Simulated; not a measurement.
# TiO2: single-point calculation (part 1 of 2)

- system: TiO2 (slab, 30 atoms in the cell)
- method: DFT PBEsol, scalar-relativistic, plane waves, PAW, no spin polarisation

The structure derives from an entry of the Crystallography Open Database. It belongs to a series of runs on one base structure; here: preconditioner: none. Figures and captions count atoms from 1; the log counts them from 0 in places.

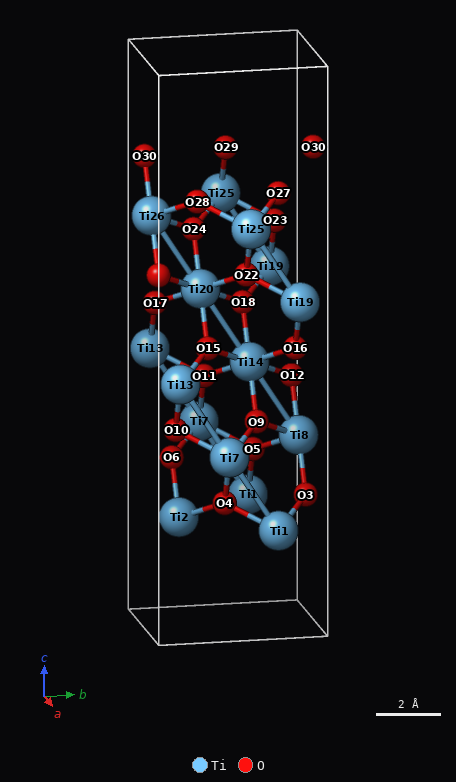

Fig. 1: The structure as given in the input (ball-and-stick view of the cell of the calculation, with the vacuum cut short, seen slightly off an axis; atoms are numbered from 1 in the order of the input). An atom can appear more than once, as a periodic image.

**Summary**

| quantity | value |
| --- | --- |
| outcome | converged |
| electrons treated | 240 |
| free energy | −35977.0487 eV |
| work function, top face | 9.49 eV |
| work function, bottom face | 4.33 eV |
| Fermi energy | 1.018 eV |
| gap on the k-point mesh | none (metallic) |
| work function (upper face) | 9.49 eV |
| largest force (length of the vector) | 3.566 eV/Å |
| hardware | 4 threads of Intel Xeon (Granite Rapids), 32 GiB of memory available, shared host |
| wall time | 2.1 min (CPU time 7.7 min) |
| peak memory | 2.4 GiB |

**Input**
```yaml
crystal:
  lattice:
    - [4.5912476253, 0.0, 0.0]
    - [0.0, 5.451352172, 0.0]
    - [0.0, 0.0, 26.6228514609]
  atoms:
    - { symbol: Ti, position: [0.0, 0.7093375562, 0.281712874] }
    - { symbol: Ti, position: [0.5, 0.2093375562, 0.281712874] }
    - { symbol: O, position: [0.6955612567, 0.9252873904, 0.3100183543] }
    - { symbol: O, position: [0.8044387433, 0.4252873904, 0.3100183543] }
    - { symbol: O, position: [0.1955612567, 0.7027252783, 0.3463833402] }
    - { symbol: O, position: [0.3044387433, 0.2027252783, 0.3463833402] }
    - { symbol: Ti, position: [0.0, 0.4186751125, 0.3746888205] }
    - { symbol: Ti, position: [0.5, 0.9186751125, 0.3746888205] }
    - { symbol: O, position: [0.6955612567, 0.6346249467, 0.4029943008] }
    - { symbol: O, position: [0.8044387433, 0.1346249467, 0.4029943008] }
    - { symbol: O, position: [0.1955612567, 0.4120628345, 0.4393592866] }
    - { symbol: O, position: [0.3044387433, 0.9120628345, 0.4393592866] }
    - { symbol: Ti, position: [0.0, 0.1280126687, 0.4676647669] }
    - { symbol: Ti, position: [0.5, 0.6280126687, 0.4676647669] }
    - { symbol: O, position: [0.6955612567, 0.3439625029, 0.4959702472] }
    - { symbol: O, position: [0.8044387433, 0.8439625029, 0.4959702472] }
    - { symbol: O, position: [0.1955612567, 0.1214003908, 0.5323352331] }
    - { symbol: O, position: [0.3044387433, 0.6214003908, 0.5323352331] }
    - { symbol: Ti, position: [0.0, 0.837350225, 0.5606407134] }
    - { symbol: Ti, position: [0.5, 0.337350225, 0.5606407134] }
    - { symbol: O, position: [0.6955612567, 0.0533000592, 0.5889461937] }
    - { symbol: O, position: [0.8044387433, 0.5533000592, 0.5889461937] }
    - { symbol: O, position: [0.1955612567, 0.830737947, 0.6253111795] }
    - { symbol: O, position: [0.3044387433, 0.330737947, 0.6253111795] }
    - { symbol: Ti, position: [0.0, 0.5466877812, 0.6536166598] }
    - { symbol: Ti, position: [0.5, 0.0466877812, 0.6536166598] }
    - { symbol: O, position: [0.6955612567, 0.7626376154, 0.6819221401] }
    - { symbol: O, position: [0.8044387433, 0.2626376154, 0.6819221401] }
    - { symbol: O, position: [0.1955612567, 0.5400755033, 0.718287126] }
    - { symbol: O, position: [0.3044387433, 0.0400755033, 0.718287126] }
basis:
  ecutwfc: 420
kpoints:
  mp_grid: { grid: [6, 5, 1] }
hamiltonian:
  xc: pbesol
scf:
  occupations: { method: gaussian, width: 0.05 }
  mixing: { preconditioner: none, beta: 0.7 }
  max_iter: 66
output:
  forces: true
  stress: true
  eigenvalues: true
efield:
  axis: 3
  dipole_correction: true
  ramp_width: 0.04
```

Command:
```bash
dft run input.yaml --threads 4 --pin off --max-ram 10240MiB --backend cpu --events-out ev --progress --plain --runs-dir out
```

**The program's output**
```
Engine: dft, x86_64-unknown-linux-gnu
Pseudopotentials: kind: paw
Pseudopotential: Ti, paw, valence charge 12, recommended cutoff 420 eV (normal), Ti.paw
Pseudopotential: O, paw, valence charge 6, recommended cutoff 420 eV (normal), O.paw
Functional definition: PBEsol
  exchange = pbesol_x
  correlation = pbesol_c
Crystal: 30 atoms, lattice volume = 666.330 Å³
Basis set: ecut = 420 eV, 12985 PW (Γ), exchange–correlation on 64×80×360 points (8 copies of the dense FFT grid, shifted against one another)
Bands: 150, of which v1, the nominal top of the filled ones, is band 120 counted from 1 (119 counted from 0)
Symmetry: 2 space group operations
Space group: Pc (ITA 7), of the structure as read, at distance tolerance 8.7e-5 Å
k-points: 12 of 30 (time reversal used)
Non-local potential: Ti, projectors of the file, l = 0: 3, l = 1: 2, l = 2: 3, l = 3: 1
Non-local potential: O, projectors of the file, l = 0: 2, l = 1: 2, l = 2: 1
PAW form: soft (Blöchl's): semilocal exchange-correlation on the pseudo side does not see the compensation charge
PAW frozen core: Ti, regenerated for the run's functional, and the local potential with it (the file was generated under x = pbe(κ = 0.804, μ = 0.2195149727645171), c = pbe(β = 0.06672455060314922))
PAW frozen core: O, regenerated for the run's functional, and the local potential with it (the file was generated under x = pbe(κ = 0.804, μ = 0.2195149727645171), c = pbe(β = 0.06672455060314922))
PAW one-centre angular grid: Ti, 590 points (default); XC on 64 Gauss nodes
PAW one-centre angular grid: O, 110 points (default); XC on 64 Gauss nodes
Initial density: superposition of atomic densities (neutral atoms: chi_scale 0, normalization atom), corrected by the library's trained network
Initial wavefunctions: pseudopotential atomic-orbital guess
Functional: x = pbesol(κ = 0.804, μ = 0.12345679012345678), c = pbesol(β = 0.046)
SCF iter   1: F=—  HF=-35977.913251 eV  |F-HF|=—  |Δ(HF+E_count)|=         —  Δρ=4.41e-2  dr2=1.23e2  ethr=1.77e-3  p=-0.841 e·Å  D=-2.29e-1 V/Å  ΔV_dip=6.08 eV  dr2_dipole=9.72e1  V_vac-E_F(+/−)=9.70/3.62 eV  ⟨swp⟩=7.6  Hψ=7764  notcnv=0  defer=42
efield: sawtooth ramp at fractional position 0.9800 (placed from the atoms, in the widest stretch of the axis that holds none; the zero of the levels goes with the place), width 0.0400; the density the first Hamiltonian is built on has a dipole p = -0.841 e·Å; the dipole correction subtracts the counter field D = -2.29e-1 V/Å, which shifts the + side's vacuum level by +6.08 eV against the − side's; the planar-averaged density in the ramp window peaks in size at 1.0e-4 e/Å³
SCF iter   2: F=—  HF=-44244.953712 eV  |F-HF|=—  |Δ(HF+E_count)|=    8.27e3  Δρ=9.58e-1  dr2=2.82e5  ethr=1.77e-3  p=17.883 e·Å  D=4.86e0 V/Å  ΔV_dip=-129.29 eV  dr2_dipole=3.24e5  V_vac-E_F(+/−)=-24.76/104.53 eV  ⟨swp⟩=46.0  Hψ=80951  notcnv=195  defer=320  κ⁻¹=1.0e0(r=1)
SCF iter   3: F=—  HF=-36519.849104 eV  |F-HF|=—  |Δ(HF+E_count)|=    7.73e3  Δρ=4.18e-1  dr2=1.93e4  ethr=1.77e-3  p=0.354 e·Å  D=9.62e-2 V/Å  ΔV_dip=-2.56 eV  dr2_dipole=9.55e3  V_vac-E_F(+/−)=32.21/35.04 eV  ⟨swp⟩=34.8  Hψ=56374  notcnv=0  defer=317  κ⁻¹=8.2e-3(r=2)
SCF iter   4: F=—  HF=-36074.851976 eV  |F-HF|=—  |Δ(HF+E_count)|=    4.45e2  Δρ=1.70e-1  dr2=6.01e2  ethr=1.77e-3  p=-0.365 e·Å  D=-9.90e-2 V/Å  ΔV_dip=2.64 eV  dr2_dipole=9.54e1  V_vac-E_F(+/−)=17.77/15.27 eV  ⟨swp⟩=21.4  Hψ=31567  notcnv=0  defer=289  κ⁻¹=2.6e-4(r=3)
SCF iter   5: F=—  HF=-36005.219569 eV  |F-HF|=—  |Δ(HF+E_count)|=    6.96e1  Δρ=1.06e-1  dr2=4.22e2  ethr=1.77e-3  p=-1.070 e·Å  D=-2.91e-1 V/Å  ΔV_dip=7.73 eV  dr2_dipole=2.87e2  V_vac-E_F(+/−)=14.18/6.52 eV  ⟨swp⟩=20.6  Hψ=12084  notcnv=0  defer=266  κ⁻¹=5.1e-5(r=4)
SCF iter   6: F=—  HF=-35985.692437 eV  |F-HF|=—  |Δ(HF+E_count)|=    1.95e1  Δρ=6.95e-2  dr2=3.36e2  ethr=1.77e-3  p=-1.028 e·Å  D=-2.79e-1 V/Å  ΔV_dip=7.43 eV  dr2_dipole=2.59e2  V_vac-E_F(+/−)=12.58/5.20 eV  ⟨swp⟩=10.9  Hψ=5600  notcnv=0  defer=320  κ⁻¹=1.3e-6(r=5)
SCF iter   7: F=—  HF=-35981.289091 eV  |F-HF|=—  |Δ(HF+E_count)|=    4.40e0  Δρ=6.37e-2  dr2=3.10e2  ethr=1.77e-3  p=-1.002 e·Å  D=-2.72e-1 V/Å  ΔV_dip=7.24 eV  dr2_dipole=2.44e2  V_vac-E_F(+/−)=11.72/4.51 eV  ⟨swp⟩=4.3  Hψ=2281  notcnv=0  defer=313  κ⁻¹=2.6e-8(r=6)
SCF iter   8: F=—  HF=-35977.986345 eV  |F-HF|=—  |Δ(HF+E_count)|=    3.30e0  Δρ=1.67e-2  dr2=1.69e1  ethr=1.77e-3  p=-1.051 e·Å  D=-2.85e-1 V/Å  ΔV_dip=7.60 eV  dr2_dipole=1.58e1  V_vac-E_F(+/−)=10.22/2.63 eV  ⟨swp⟩=9.8  Hψ=4083  notcnv=0  defer=305  κ⁻¹=2.6e-8(r=7)
SCF iter   9: F=—  HF=-35977.337920 eV  |F-HF|=—  |Δ(HF+E_count)|=   6.48e-1  Δρ=1.38e-2  dr2=5.89e0  ethr=1.77e-3  p=-0.888 e·Å  D=-2.41e-1 V/Å  ΔV_dip=6.42 eV  dr2_dipole=5.34e0  V_vac-E_F(+/−)=10.02/3.60 eV  ⟨swp⟩=16.7  Hψ=8508  notcnv=0  defer=258  κ⁻¹=2.6e-8(r=8)
SCF iter  10: F=—  HF=-35977.311869 eV  |F-HF|=—  |Δ(HF+E_count)|=   2.61e-2  Δρ=1.27e-2  dr2=7.87e0  ethr=1.77e-3  p=-0.872 e·Å  D=-2.37e-1 V/Å  ΔV_dip=6.31 eV  dr2_dipole=7.14e0  V_vac-E_F(+/−)=9.94/3.64 eV  ⟨swp⟩=3.1  Hψ=1931  notcnv=0  defer=245  κ⁻¹=6.2e-8(r=8)
SCF iter  11: F=—  HF=-35980.209528 eV  |F-HF|=—  |Δ(HF+E_count)|=    2.90e0  Δρ=9.69e-2  dr2=6.73e2  ethr=1.77e-3  p=-0.790 e·Å  D=-2.14e-1 V/Å  ΔV_dip=5.71 eV  dr2_dipole=5.16e2  V_vac-E_F(+/−)=9.23/3.52 eV  ⟨swp⟩=7.1  Hψ=2579  notcnv=0  defer=248  κ⁻¹=2.3e-6(r=8)
SCF iter  12: F=—  HF=-35977.216698 eV  |F-HF|=—  |Δ(HF+E_count)|=    2.99e0  Δρ=1.33e-2  dr2=1.19e1  ethr=1.77e-3  p=-0.800 e·Å  D=-2.17e-1 V/Å  ΔV_dip=5.78 eV  dr2_dipole=1.05e1  V_vac-E_F(+/−)=9.54/3.76 eV  ⟨swp⟩=8.2  Hψ=3466  notcnv=0  defer=262  κ⁻¹=2.7e-5(r=8)
SCF iter  13: F=—  HF=-35977.234733 eV  |F-HF|=—  |Δ(HF+E_count)|=   1.80e-2  Δρ=2.07e-2  dr2=2.61e1  ethr=1.77e-3  p=-0.734 e·Å  D=-1.99e-1 V/Å  ΔV_dip=5.31 eV  dr2_dipole=1.85e1  V_vac-E_F(+/−)=9.43/4.13 eV  ⟨swp⟩=3.2  Hψ=2040  notcnv=0  defer=258  κ⁻¹=1.9e-5(r=8)
SCF iter  14: F=—  HF=-35977.166786 eV  |F-HF|=—  |Δ(HF+E_count)|=   6.79e-2  Δρ=1.64e-2  dr2=1.71e1  ethr=1.77e-3  p=-0.719 e·Å  D=-1.95e-1 V/Å  ΔV_dip=5.20 eV  dr2_dipole=1.22e1  V_vac-E_F(+/−)=9.43/4.23 eV  ⟨swp⟩=2.0  Hψ=1765  notcnv=0  defer=252  κ⁻¹=1.1e-5(r=8)
SCF iter  15: F=—  HF=-35977.109630 eV  |F-HF|=—  |Δ(HF+E_count)|=   5.72e-2  Δρ=1.06e-2  dr2=7.04e0  ethr=1.77e-3  p=-0.709 e·Å  D=-1.93e-1 V/Å  ΔV_dip=5.13 eV  dr2_dipole=4.93e0  V_vac-E_F(+/−)=9.41/4.28 eV  ⟨swp⟩=1.6  Hψ=1612  notcnv=0  defer=252  κ⁻¹=5.3e-6(r=8)
SCF iter  16: F=—  HF=-35977.085614 eV  |F-HF|=—  |Δ(HF+E_count)|=   2.40e-2  Δρ=6.61e-3  dr2=1.69e0  ethr=1.77e-3  p=-0.715 e·Å  D=-1.94e-1 V/Å  ΔV_dip=5.17 eV  dr2_dipole=1.03e0  V_vac-E_F(+/−)=9.43/4.26 eV  ⟨swp⟩=1.4  Hψ=1599  notcnv=0  defer=252  κ⁻¹=3.7e-6(r=8)
SCF iter  17: F=—  HF=-35977.061516 eV  |F-HF|=—  |Δ(HF+E_count)|=   2.41e-2  Δρ=3.43e-3  dr2=2.21e-1  ethr=7.06e-4  p=-0.702 e·Å  D=-1.91e-1 V/Å  ΔV_dip=5.08 eV  dr2_dipole=1.20e-1  V_vac-E_F(+/−)=9.43/4.35 eV  ⟨swp⟩=5.2  Hψ=2944  notcnv=0  defer=252  κ⁻¹=5.5e-6(r=8)
SCF iter  18: F=—  HF=-35977.057562 eV  |F-HF|=—  |Δ(HF+E_count)|=   3.95e-3  Δρ=3.39e-3  dr2=7.22e-2  ethr=9.22e-5  p=-0.703 e·Å  D=-1.91e-1 V/Å  ΔV_dip=5.08 eV  dr2_dipole=1.70e-2  V_vac-E_F(+/−)=9.42/4.34 eV  ⟨swp⟩=4.4  Hψ=2499  notcnv=0  defer=253  κ⁻¹=1.7e-6(r=8)
SCF iter  19: F=—  HF=-35977.056360 eV  |F-HF|=—  |Δ(HF+E_count)|=   1.20e-3  Δρ=3.18e-3  dr2=7.78e-2  ethr=3.01e-5  p=-0.706 e·Å  D=-1.92e-1 V/Å  ΔV_dip=5.11 eV  dr2_dipole=8.38e-3  V_vac-E_F(+/−)=9.42/4.32 eV  ⟨swp⟩=3.1  Hψ=2163  notcnv=0  defer=243  κ⁻¹=5.0e-6(r=8)
SCF iter  20: F=—  HF=-35977.056018 eV  |F-HF|=—  |Δ(HF+E_count)|=   3.42e-4  Δρ=3.41e-3  dr2=1.61e-1  ethr=3.01e-5  p=-0.711 e·Å  D=-1.93e-1 V/Å  ΔV_dip=5.14 eV  dr2_dipole=5.98e-2  V_vac-E_F(+/−)=9.44/4.30 eV  ⟨swp⟩=2.4  Hψ=1885  notcnv=0  defer=242  κ⁻¹=4.0e-5(r=8)
SCF iter  21: F=—  HF=-35977.079456 eV  |F-HF|=—  |Δ(HF+E_count)|=   2.34e-2  Δρ=5.02e-3  dr2=9.14e-1  ethr=3.01e-5  p=-0.722 e·Å  D=-1.96e-1 V/Å  ΔV_dip=5.22 eV  dr2_dipole=5.42e-1  V_vac-E_F(+/−)=9.49/4.27 eV  ⟨swp⟩=6.9  Hψ=3482  notcnv=0  defer=249  κ⁻¹=4.8e-4(r=8)
SCF iter  22: F=—  HF=-35977.050824 eV  |F-HF|=—  |Δ(HF+E_count)|=   2.86e-2  Δρ=2.24e-3  dr2=1.60e-1  ethr=3.01e-5  p=-0.711 e·Å  D=-1.93e-1 V/Å  ΔV_dip=5.14 eV  dr2_dipole=1.18e-1  V_vac-E_F(+/−)=9.48/4.34 eV  ⟨swp⟩=7.8  Hψ=3372  notcnv=0  defer=240  κ⁻¹=5.3e-4(r=8)
SCF iter  23: F=—  HF=-35977.049837 eV  |F-HF|=—  |Δ(HF+E_count)|=   9.88e-4  Δρ=9.49e-4  dr2=7.62e-3  ethr=3.01e-5  p=-0.717 e·Å  D=-1.95e-1 V/Å  ΔV_dip=5.18 eV  dr2_dipole=7.48e-4  V_vac-E_F(+/−)=9.48/4.30 eV  ⟨swp⟩=3.1  Hψ=2370  notcnv=0  defer=241  κ⁻¹=5.5e-4(r=8)
SCF iter  24: F=—  HF=-35977.049260 eV  |F-HF|=—  |Δ(HF+E_count)|=   5.77e-4  Δρ=5.83e-4  dr2=1.76e-2  ethr=3.18e-6  p=-0.711 e·Å  D=-1.93e-1 V/Å  ΔV_dip=5.14 eV  dr2_dipole=1.35e-2  V_vac-E_F(+/−)=9.48/4.34 eV  ⟨swp⟩=3.2  Hψ=2600  notcnv=0  defer=240  κ⁻¹=4.7e-4(r=8)
SCF iter  25: F=—  HF=-35977.048747 eV  |F-HF|=—  |Δ(HF+E_count)|=   5.12e-4  Δρ=1.73e-4  dr2=6.74e-4  ethr=3.18e-6  p=-0.714 e·Å  D=-1.94e-1 V/Å  ΔV_dip=5.16 eV  dr2_dipole=4.14e-4  V_vac-E_F(+/−)=9.48/4.32 eV  ⟨swp⟩=2.2  Hψ=2106  notcnv=0  defer=239  κ⁻¹=2.9e-4(r=8)
SCF iter  26: F=—  HF=-35977.048763 eV  |F-HF|=—  |Δ(HF+E_count)|=   1.59e-5  Δρ=2.30e-4  dr2=1.42e-3  ethr=2.81e-7  p=-0.714 e·Å  D=-1.94e-1 V/Å  ΔV_dip=5.16 eV  dr2_dipole=7.16e-4  V_vac-E_F(+/−)=9.49/4.33 eV  ⟨swp⟩=3.0  Hψ=2443  notcnv=0  defer=239  κ⁻¹=8.3e-5(r=8)
SCF iter  27: F=—  HF=-35977.048716 eV  |F-HF|=—  |Δ(HF+E_count)|=   4.73e-5  Δρ=7.91e-5  dr2=4.95e-4  ethr=2.81e-7  p=-0.714 e·Å  D=-1.94e-1 V/Å  ΔV_dip=5.16 eV  dr2_dipole=3.78e-4  V_vac-E_F(+/−)=9.49/4.33 eV  ⟨swp⟩=2.2  Hψ=2175  notcnv=0  defer=239  κ⁻¹=6.6e-6(r=8)
SCF iter  28: F=—  HF=-35977.048730 eV  |F-HF|=—  |Δ(HF+E_count)|=   1.43e-5  Δρ=7.77e-5  dr2=5.15e-4  ethr=2.06e-7  p=-0.714 e·Å  D=-1.94e-1 V/Å  ΔV_dip=5.17 eV  dr2_dipole=4.14e-4  V_vac-E_F(+/−)=9.49/4.32 eV  ⟨swp⟩=1.2  Hψ=1563  notcnv=0  defer=239  κ⁻¹=1.3e-6(r=8)
SCF iter  29: F=—  HF=-35977.048730 eV  |F-HF|=—  |Δ(HF+E_count)|=   4.31e-7  Δρ=2.09e-5  dr2=7.01e-6  ethr=2.06e-7  p=-0.714 e·Å  D=-1.94e-1 V/Å  ΔV_dip=5.16 eV  dr2_dipole=2.32e-6  V_vac-E_F(+/−)=9.49/4.33 eV  ⟨swp⟩=1.1  Hψ=1561  notcnv=0  defer=239  κ⁻¹=3.9e-7(r=8)
SCF iter  30: F=—  HF=-35977.048724 eV  |F-HF|=—  |Δ(HF+E_count)|=   5.68e-6  Δρ=4.51e-5  dr2=2.02e-5  ethr=2.92e-9  p=-0.714 e·Å  D=-1.94e-1 V/Å  ΔV_dip=5.16 eV  dr2_dipole=6.58e-7  V_vac-E_F(+/−)=9.49/4.33 eV  ⟨swp⟩=2.9  Hψ=2516  notcnv=0  defer=239  κ⁻¹=2.4e-6(r=8)
SCF iter  31: F=—  HF=-35977.048724 eV  |F-HF|=—  |Δ(HF+E_count)|=   4.92e-7  Δρ=1.38e-5  dr2=5.22e-6  ethr=2.92e-9  p=-0.714 e·Å  D=-1.94e-1 V/Å  ΔV_dip=5.16 eV  dr2_dipole=5.30e-7  V_vac-E_F(+/−)=9.49/4.33 eV  ⟨swp⟩=2.7  Hψ=2044  notcnv=0  defer=239  κ⁻¹=2.1e-5(r=8)
SCF iter  32: F=—  HF=-35977.048723 eV  |F-HF|=—  |Δ(HF+E_count)|=   4.29e-7  Δρ=1.05e-5  dr2=5.54e-6  ethr=2.18e-9  p=-0.714 e·Å  D=-1.94e-1 V/Å  ΔV_dip=5.16 eV  dr2_dipole=4.27e-6  V_vac-E_F(+/−)=9.49/4.33 eV  ⟨swp⟩=2.8  Hψ=2109  notcnv=0  defer=239  κ⁻¹=2.1e-6(r=8)
SCF iter  33: F=—  HF=-35977.048723 eV  |F-HF|=—  |Δ(HF+E_count)|=   1.86e-7  Δρ=4.09e-6  dr2=1.37e-7  ethr=4.17e-11  p=-0.714 e·Å  D=-1.94e-1 V/Å  ΔV_dip=5.16 eV  dr2_dipole=4.75e-10  V_vac-E_F(+/−)=9.49/4.33 eV  ⟨swp⟩=33.5  Hψ=20652  notcnv=0  κ⁻¹=5.5e-6(r=8)
SCF iter  34: F=-35977.048723 eV  HF=-35977.048723 eV  |F-HF|=8.95e-8  |Δ(HF+E_count)|=  1.31e-10  Δρ=2.76e-6  dr2=9.81e-8  ethr=4.17e-11  p=-0.714 e·Å  D=-1.94e-1 V/Å  ΔV_dip=5.16 eV  dr2_dipole=7.92e-10  V_vac-E_F(+/−)=9.49/4.33 eV  ⟨swp⟩=4.0  Hψ=5370  notcnv=0
SCF 1 converged in 34 iterations: F = -35977.048723 eV  dr2 = 9.81e-8
  greatest PAW one-centre occupation: 0.999 electrons in one spin orbital (limit 2), on the Ti atom at site 19 (counted from 0), in its partial waves of l = 0
```

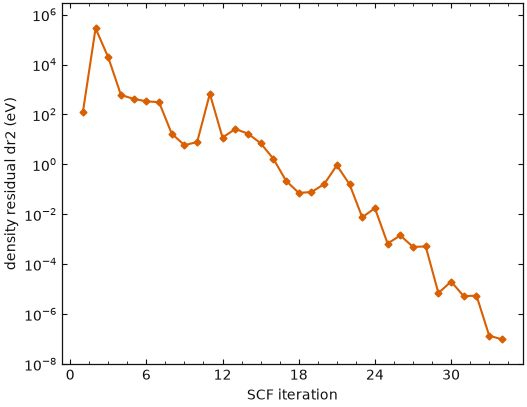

Fig. 2: Convergence of the self-consistent field: density residual dr2 against the SCF iteration. The residual falls unevenly and jumps up by a factor of two or more 8 times on the way down.
